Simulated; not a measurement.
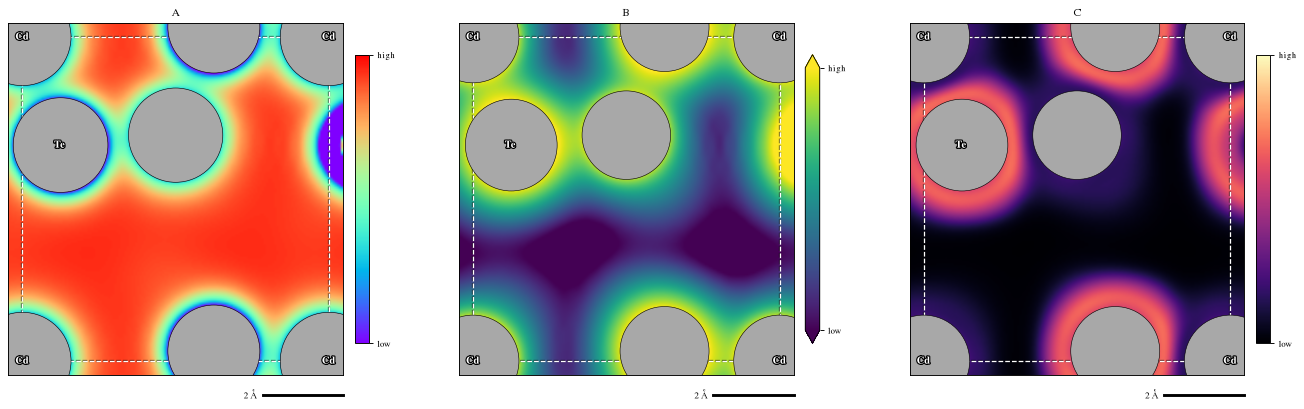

CdTe: 3 fields on the (101) plane of the conventional cell, with unlabelled colour scales. Grey discs cover the atomic cores.

Space group P2₁; a cell that goes back to a database of computed crystals (as listed there, or changed since), not necessarily the ambient phase.

Level of theory: DFT PBE, scalar-relativistic, plane waves, PAW.

### Which field does each panel show? The fields are: electron localisation function, electrostatic potential energy of an electron and valence pseudo-density.

Panel A: electrostatic potential energy of an electron (low next to the atoms, rising into the space between them). Panel B: valence pseudo-density. Panel C: electron localisation function. From the grid: Cd–Te (2.86 Å): ρ is about 0.33 e/Å³ halfway; the ELF is about 0.50 at the midpoint and 0.15 at its lowest between the atoms.

Time and hardware: the PBE single point behind this (4 atoms in its input) needed 55 s on 2 threads of Intel Xeon Platinum 8259CL (Skylake/Cascade Lake), with a peak memory of 0.86 GiB. The host was shared, so the time is rough. The program was a development build.
